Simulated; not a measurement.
Input

```
crystal:
  lattice:
    - [0.0, 0.0, 5.2431684049]
    - [3.2183708151, 5.5743817694, 0.0]
    - [-6.4367416303, 0.0, 0.0]
  atoms:
    - { symbol: Ga, position: [0.3802053906, 0.163564107, 0.3358297233] }
    - { symbol: Ga, position: [0.5077217955, 0.1610759928, 0.8315967788] }
    - { symbol: Ga, position: [0.5077005453, 0.6691216199, 0.3396412815] }
    - { symbol: Ga, position: [0.5077004684, 0.6691398182, 0.8316034137] }
    - { symbol: Ga, position: [1.0229163317, 0.3693056123, 0.7474121883] }
    - { symbol: Ga, position: [1.0223397695, 0.3683503731, 0.1260654294] }
    - { symbol: Ga, position: [1.0058389996, 0.8331249293, 0.6676085809] }
    - { symbol: Ga, position: [1.0253321162, 0.7618981793, 0.133513221] }
    - { symbol: Te, position: [0.8515235732, 0.1683774514, 0.3333335826] }
    - { symbol: "N", position: [0.8706198406, 0.151227962, 0.8266554677] }
    - { symbol: "N", position: [0.8706113213, 0.6740508946, 0.349473407] }
    - { symbol: "N", position: [0.870608554, 0.6740961379, 0.8267071973] }
    - { symbol: "N", position: [0.3830343613, 0.3398869166, 0.6811646015] }
    - { symbol: "N", position: [0.3830290088, 0.3398656861, 0.1608354741] }
    - { symbol: "N", position: [0.3756493507, 0.8331107189, 0.6676104073] }
    - { symbol: "N", position: [0.3829694611, 0.8195498209, 0.1608335361] }
  host:
    lattice:
      - [3.2183708151, 0.0, 0.0]
      - [-1.6091854076, 2.7871908847, 0.0]
      - [0.0, 0.0, 5.2431684049]
    atoms:
      - { symbol: Ga, position: [0.6666666667, 0.3333333333, 0.4991348624] }
      - { symbol: Ga, position: [0.3333333333, 0.6666666667, 0.9991348624] }
      - { symbol: "N", position: [0.6666666667, 0.3333333333, 0.8758651376] }
      - { symbol: "N", position: [0.3333333333, 0.6666666667, 0.3758651376] }
total_charge: 1
basis:
  ecutwfc: 420
  xc_grid: 2
kpoints:
  mp_grid: { grid: [3, 3, 3], shift: [0.0, 0.0, 0.0] }
hamiltonian:
  xc: pbe
scf:
  occupations: { method: gaussian, width: 0.01 }
output:
  forces: true
  stress: false
  eigenvalues: true
  charged_corrections:
    defect_position: [0.87586514, 0.16666667, 0.33333333]
    epsilon: [[10.4941, 0.0, 0.0], [0.0, 10.4941, 0.0], [0.0, 0.0, 11.6913]]
  write_density: true
  write_potential: true
  elf: true
  volumetric_format: npy
relax:
  adjacent_minimum: "off"
  f_tol: 0.025
  max_steps: 45
```

Launched as:

```sh
dft run input.yaml --threads 4 --pin off --max-ram 8192MiB --backend cpu --events-out ev --progress --plain --runs-dir out
```

The fields are those of the relaxed geometry.

These are results of DFT PBE, scalar-relativistic, plane waves, PAW, not measurements.

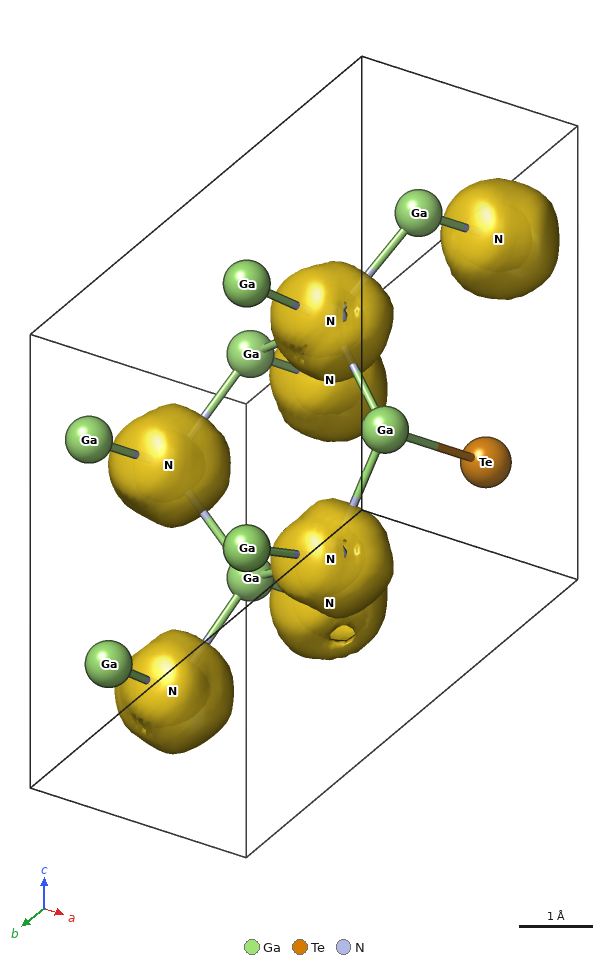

Ga$_{8}$TeN$_{7}$ (cell charge +1, with a compensating background) (cell with a defect). Isosurface of the electron localisation function at 0.75 (yellow), seen at an oblique angle. Core shells and regions of very low density are left out. Sticks mark near contacts.

### What do the ELF domains correspond to?

The surface consists of seven regions wrapped around N (the valence shell of each), counted in one cell of 16 atoms. Regions shared between cells count once. Profiles from the grid: Ga–N (1.89 Å): the ELF peaks at about 0.85 in the valence shell of N, 0.6 Å from its nucleus, and is about 0.50 at the midpoint. Ga–Te (2.39 Å): the ELF peaks at about 0.70 between the atoms.

The PBE relaxation behind this (16 atoms in its input) took 2.8 min (wall time) on 4 threads of AMD EPYC (Zen 3), with a peak memory of 0.82 GiB. The machine was shared with other jobs. The program was a development build.
